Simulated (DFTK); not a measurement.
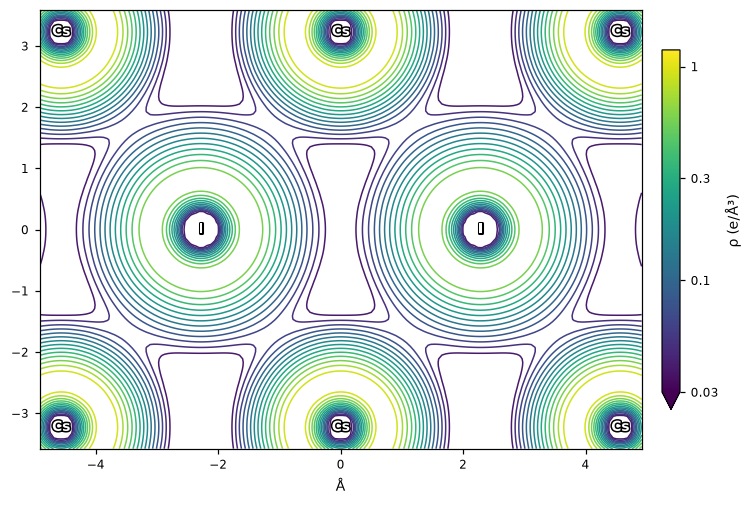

Figure. CsI. Valence pseudo-density on the (011̄) plane of the conventional cell.

Space group Pm-3m.

Level of theory: DFTK 0.8.2, Kohn-Sham DFT of a periodic cell, PBEsol, cp2k.nc.sr.PBE.v0_1.semicore.gth.

The density is the valence pseudo-density of a pseudopotential calculation; it isn't the true density close to the nuclei.

```xyz
2
Lattice="4.5667 0.0000 0.0000 0.0000 4.5667 0.0000 0.0000 0.0000 4.5667" Properties=species:S:1:pos:R:3 pbc="T T T"
Cs    0.0000    0.0000    0.0000
I     2.2833    2.2833    2.2833
```

What does the map show?

Atoms in the plane: Cs and I. Cs–I (3.95 Å): ρ is about 0.06 e/Å³ halfway. Between the atoms the lowest density in this plane is 0.01 e/Å³.

Cost: the PBEsol band structure behind this (2 atoms in its input) took 1.8 min of wall time on one thread of Intel Xeon Platinum 8488C (Sapphire Rapids). Command: `julia --threads=1 run.jl`. The host was shared, so the time is rough.
